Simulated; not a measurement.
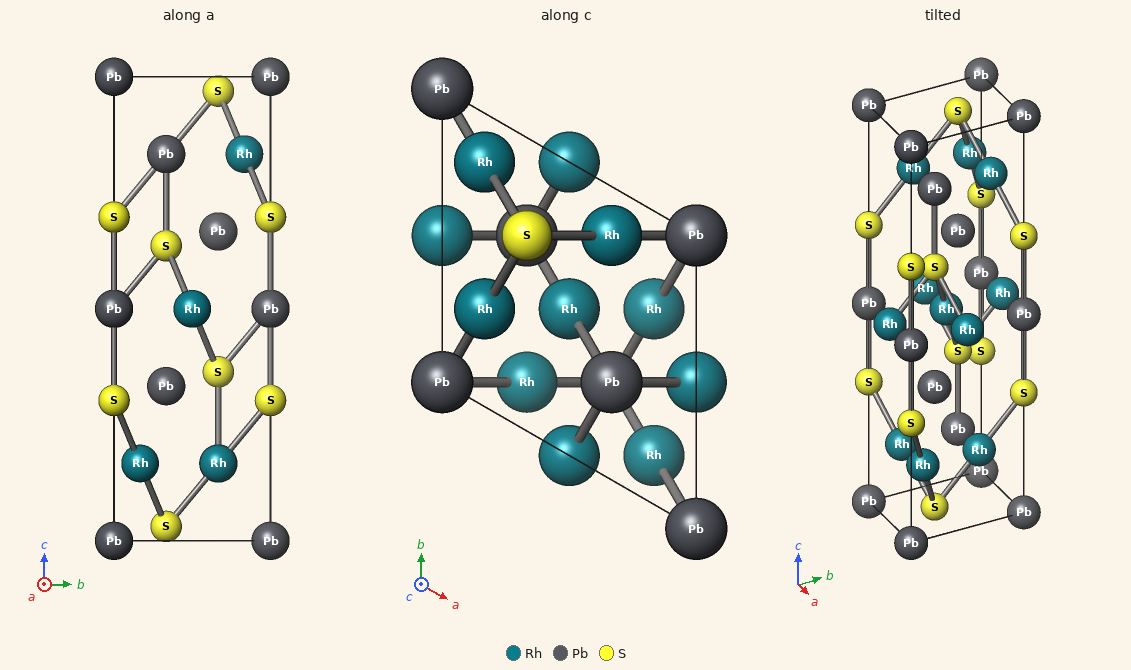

An orthographic ball-and-stick view of the structure, along the a axis, along the c axis and slightly off an axis. Lines trace the edges of the conventional unit cell.

What composition does the cell have?

Rh₃Pb₂S₂. The cell holds 9 Rh, 6 Pb, 6 S, counting shared atoms by their share.

Which Bravais lattice does it have?

Rhombohedral (trigonal R) lattice; the crystal system is trigonal.

Starting structure: a structure listed in the Materials Project. The cell was then strained or its atoms displaced on purpose. A calculation with the program used it as input.

At this level of theory the cell isn't at rest (force components up to 3.5 eV/Å), so its distances can differ from those at equilibrium, the more so the softer the solid.

Run time: the PBE single point behind this (7 atoms in its input) needed 18 s of wall time on one thread (processor not recorded). The program was a development build.
